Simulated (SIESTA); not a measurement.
# C: 7 runs along one coordinate

System: C (2 atoms in the cell).
Method: Kohn-Sham DFT of a periodic cell, RPBE, PseudoDojo 0.4 standard, converted to PSML, no spin polarisation (SIESTA 5.4.2).

The 7 runs differ only in the geometry, by an even scaling of the cell at fixed fractional positions. The structure derives from an entry of the Crystallography Open Database.

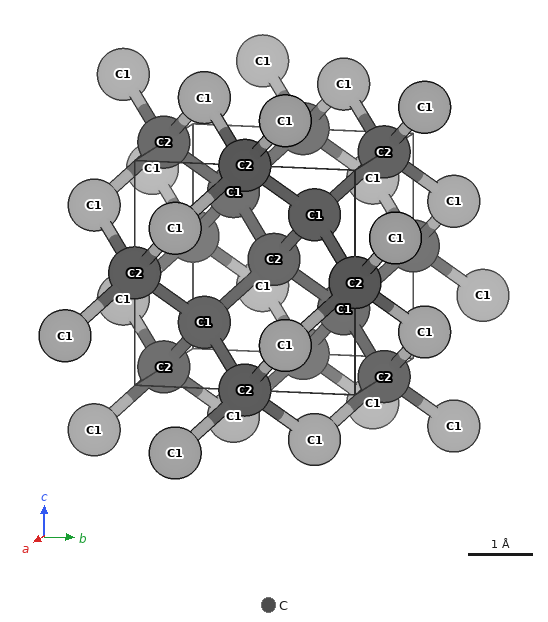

Figure 1. The structure of run 4 (ball-and-stick view of the cell 4 times as large as that of the calculation, set on its symmetry axes, seen slightly off an axis; neighbours outside the cell are drawn fainter; atoms are numbered from 1 in the order of the input). An atom can appear more than once, as a periodic image.

## Input of run 4
```
SystemName                      Diamond
SystemLabel                     C
NumberOfSpecies                 1
NumberOfAtoms                   2
%block ChemicalSpeciesLabel
  1   6 C
%endblock ChemicalSpeciesLabel

LatticeConstant                 1.0 Ang
%block LatticeVectors
     0.0000000000     1.7833700000     1.7833700000
     1.7833700000     0.0000000000     1.7833700000
     1.7833700000     1.7833700000     0.0000000000
%endblock LatticeVectors
AtomicCoordinatesFormat         Fractional
%block AtomicCoordinatesAndAtomicSpecies
     0.7500000000     0.7500000000     0.7500000000  1  C
     0.5000000000     0.5000000000     0.5000000000  1  C
%endblock AtomicCoordinatesAndAtomicSpecies

%block kgrid.MonkhorstPack
   13   0   0  0.0
    0  13   0  0.0
    0   0  13  0.0
%endblock kgrid.MonkhorstPack
XC.Functional                   GGA
XC.Authors                      RPBE
PAO.BasisSize                   DZP
PAO.EnergyShift                 0.003 Ry
Mesh.Cutoff                     500 Ry
OccupationFunction              FD
ElectronicTemperature           0.05 eV
MaxSCFIterations                120
SCF.MustConverge                false
SCF.Mixer.Method                Pulay
SCF.Mixer.Weight                0.25
SCF.Mixer.History               8
SCF.DM.Tolerance                5.0e-05
SCF.H.Tolerance                 1.0e-03 eV
WriteForces                     true
Charge.Mulliken                 end
```

Command:
```bash
siesta C.fdf > C.out 2>&1
```

Run 6 differs from it as follows:
```diff
-     0.0000000000     1.7833700000     1.7833700000
-     1.7833700000     0.0000000000     1.7833700000
-     1.7833700000     1.7833700000     0.0000000000
+     0.0000000000     1.8068380860     1.8068380860
+     1.8068380860     0.0000000000     1.8068380860
+     1.8068380860     1.8068380860     0.0000000000
```

## Results, with one run withheld

| run | volume per atom (Å³) | free energy per atom, from the lowest run given (meV) | pressure (GPa) | gap on the mesh (eV) |
| --- | --- | --- | --- | --- |
| 1 | 5.332 | 64.67 | 44.22 | 4.51 |
| 2 | 5.445 | 37.47 | 32.81 | 4.46 |
| 3 | 5.558 | 17.98 | 22.30 | 4.41 |
| 4 | 5.672 | 5.71 | 12.51 | 4.36 |
| 5 | 5.785 | 0.00 | 3.77 | 4.32 |
| 6 | 5.899 | ? | ? | ? |
| 7 | 6.012 | 6.11 | −11.93 | 4.23 |

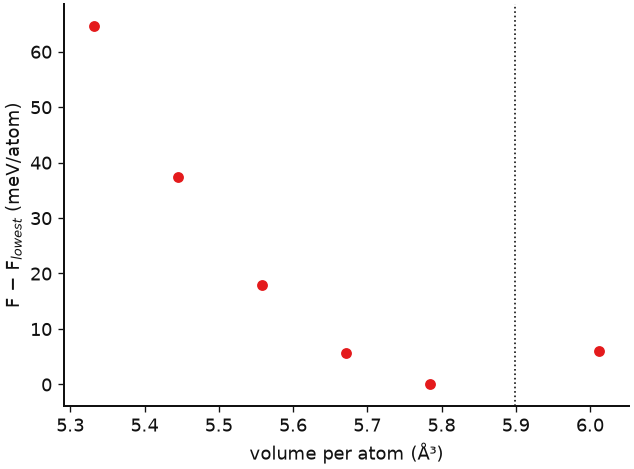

Figure 2. Free energy per atom of the runs given; the dotted line marks run 6.

Fit the runs given and predict run 6.

A cubic polynomial in V^(−2/3) (the Birch–Murnaghan form), fitted to the 6 runs given, misses them by at most 0.05 meV per atom. With x = V^(−2/3) − 0.31611 Å⁻², it reads F = 9.7729 + 2720.5 x + 1.7799e+05 x² − 1.1295e+05 x³ (meV per atom). At run 6 it gives 0.32 meV per atom, and the run itself gives 0.28. The slope of the fit gives a pressure −dF/dV of −4.46 GPa there, and the run prints −4.42 GPa. The fit has its minimum at 5.835 Å³ per atom, where V d²F/dV² gives 419 GPa: the bulk modulus at this level, since symmetry fixes the shape and the positions. The gap on the mesh goes, without turning, from 4.51 eV in run 1 to 4.23 eV in run 7; run 6 has 4.27 eV. These are gaps of this functional on this mesh, which can miss the band edges; they aren't the measured gap.

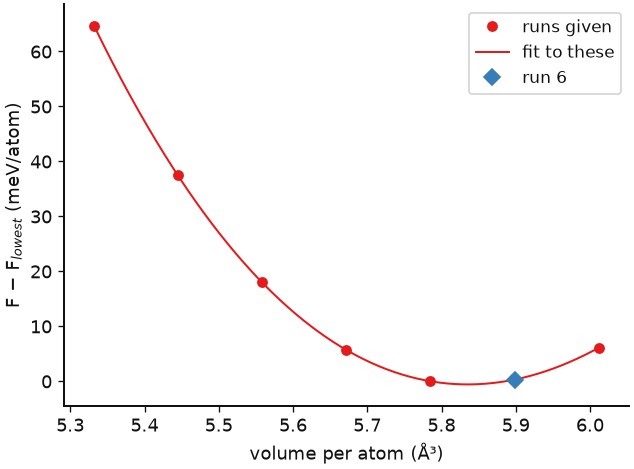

Figure 3. The fit and the withheld run.

## Some lines of the output (run 6)
```
[...]
outcell: Cell volume (Ang**3)        :     11.7974
stepf: Fermi-Dirac step function
siesta: Etot    =      -327.330271
siesta: FreeEng =      -327.330271
        iscf     Eharris(eV)        E_KS(eV)     FreeEng(eV)     dDmax    Ef(eV) dHmax(eV)
siesta: E_KS(eV) =             -327.3879
siesta: E_KS - E_eggbox =      -327.3879
siesta: Etot    =      -327.387924
siesta: FreeEng =      -327.387924
siesta:         Fermi =      -4.750255
siesta: Cell volume =         11.797438 Ang**3
    Orbital volume contribution        =           1.191222 eV
```

Notes on the run: xc_check: WARNING: Pseudopotential generated with GGA PBE functional. Points of doubt noted for this run: mulliken charges of long orbitals. With a small basis of atomic orbitals these values can differ much from converged plane-wave results.

Run times: 7 timed runs behind this (RPBE single point; inputs of 2 atoms) needed 62 to 67 s of wall time each (median 65 s), on one thread of Intel Xeon Platinum 8259CL (Skylake/Cascade Lake). Launch command of the longest: `siesta < C.fdf > C.out 2>&1`. The hosts were shared with other jobs.
